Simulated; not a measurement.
# Si3W5: one candidate structure

Where does Si3W5 go from the start given, structure listed in a database for this formula (I4/mcm, No. 140)?

Computed with an electronic-structure code (DFT PBE, scalar-relativistic, plane waves, PAW, unless a step's input says otherwise).

**1. The system as given**

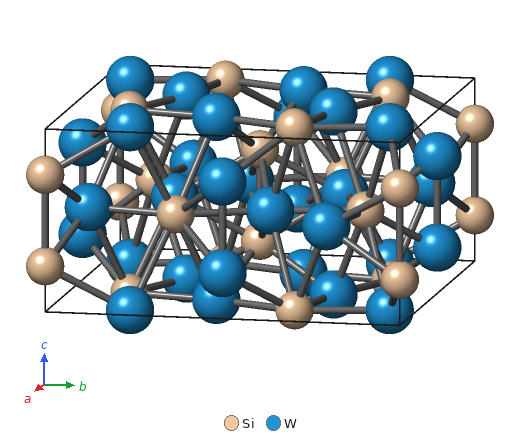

Start, viewed slightly off an axis; silicon light orange, tungsten blue. Atoms on the faces are drawn again on the opposite ones. The cell drawn here is the conventional one.

As a file:

```
CELL_PARAMETERS angstrom
-4.81545 4.81545 2.47045
4.81545 -4.81545 2.47045
4.81545 4.81545 -2.47045
ATOMIC_POSITIONS crystal
Si 0.25000 0.25000 0.00000
Si 0.75000 0.75000 0.00000
Si 0.66777 0.83223 0.50000
Si 0.16777 0.66777 0.83554
Si 0.83223 0.33223 0.16446
Si 0.33223 0.16777 0.50000
W 0.27665 0.42409 0.70075
W 0.72335 0.57591 0.29925
W 0.25000 0.75000 0.50000
W 0.75000 0.25000 0.50000
W 0.42409 0.72335 0.14744
W 0.57591 0.27665 0.85256
W 0.22335 0.92409 0.14744
W 0.07591 0.22335 0.29925
W 0.92409 0.77665 0.70075
W 0.77665 0.07591 0.85256
```

**2. Probe: one point at the start**

Contents of input.yaml:

```yaml
crystal:
  lattice:
    - [-4.8154486308, 4.8154486308, 2.470454183]
    - [4.8154486308, -4.8154486308, 2.470454183]
    - [4.8154486308, 4.8154486308, -2.470454183]
  atoms:
    - { symbol: Si, position: [0.25, 0.25, 0.0] }
    - { symbol: Si, position: [0.75, 0.75, 0.0] }
    - { symbol: Si, position: [0.66777202, 0.83222798, 0.5] }
    - { symbol: Si, position: [0.16777202, 0.66777202, 0.83554403] }
    - { symbol: Si, position: [0.83222798, 0.33222798, 0.16445597] }
    - { symbol: Si, position: [0.33222798, 0.16777202, 0.5] }
    - { symbol: W, position: [0.27665031, 0.42409474, 0.70074505] }
    - { symbol: W, position: [0.72334969, 0.57590526, 0.29925495] }
    - { symbol: W, position: [0.25, 0.75, 0.5] }
    - { symbol: W, position: [0.75, 0.25, 0.5] }
    - { symbol: W, position: [0.42409474, 0.72334969, 0.14744443] }
    - { symbol: W, position: [0.57590526, 0.27665031, 0.85255557] }
    - { symbol: W, position: [0.22334969, 0.92409474, 0.14744443] }
    - { symbol: W, position: [0.07590526, 0.22334969, 0.29925495] }
    - { symbol: W, position: [0.92409474, 0.77665031, 0.70074505] }
    - { symbol: W, position: [0.77665031, 0.07590526, 0.85255557] }
basis:
  ecutwfc: 420
kpoints:
  mp_grid: { grid: [4, 4, 4] }
hamiltonian:
  xc: pbe
scf:
  occupations: { method: gaussian, width: 0.1 }
  lower_state_search: "off"
output:
  forces: true
  stress: true
  eigenvalues: true
```

Command:

```console
$ dft run input.yaml --threads 1 --pin off --max-ram 2560MiB --backend cpu --events-out ev --progress --plain --runs-dir out
```

Standard output, cut to the lines that bear on the results:

```text
Warning: RAYON_NUM_THREADS=1 ignored (pool sized by the plan → 1); use --threads N
[...]
Pseudopotentials: kind: paw
Pseudopotential: Si, paw, valence charge 4, recommended cutoff 420 eV (normal), Si.paw
Pseudopotential: W, paw, valence charge 14, recommended cutoff 420 eV (normal), W.paw
Functional definition: PBE
[...]
Crystal: 16 atoms, lattice volume = 229.145 Å³
Basis set: ecut = 420 eV, 4413 PW (Γ), exchange–correlation on 100×100×100 points (8 copies of the dense FFT grid, shifted against one another)
Bands: 99, of which v1, the nominal top of the filled ones, is band 82 counted from 1 (81 counted from 0)
Symmetry: 16 space group operations
Space group: I4/mcm (ITA 140), of the structure as read, at distance tolerance 6.1e-5 Å
[...]
Entropy (-TS):   -0.047475 eV (-2.967 meV/atom)
Fermi energy:    20.062686 eV
[...]
--- Forces (eV/Å), atoms counted from 1 ---
  atom   1  Si     0.00000000     0.00000000     0.00000000
  atom   2  Si     0.00000000     0.00000000     0.00000000
  atom   3  Si    -0.00442893     0.00442893     0.00000000
  atom   4  Si     0.00442893     0.00442893     0.00000000
  atom   5  Si    -0.00442893    -0.00442893     0.00000000
  atom   6  Si     0.00442893    -0.00442893     0.00000000
  atom   7  W      0.00195324    -0.05187011    -0.00000000
  atom   8  W     -0.00195324     0.05187011     0.00000000
[...]
--- Stress (GPa, compression-positive) ---
        4.287909       0.000000       0.000000
        0.000000       4.287909       0.000000
        0.000000      -0.000000       4.167003
  P = ⅓ Tr σ = 4.2476 GPa (42.476 kbar)
--- Band table (eV; the first three rows and the last of 13) ---
[...]
```

Wall time 8.7 s (1 thread of Intel Xeon 6975P-C (Granite Rapids), shared host); peak memory 0.66 GiB.

The probe gives pressure 4.2 GPa, largest force 0.05 eV/Å, gap on this mesh none (metal). Stress or forces are large, so a loose relaxation on a coarse mesh comes first.

(Part 1 of 3 ends here.)
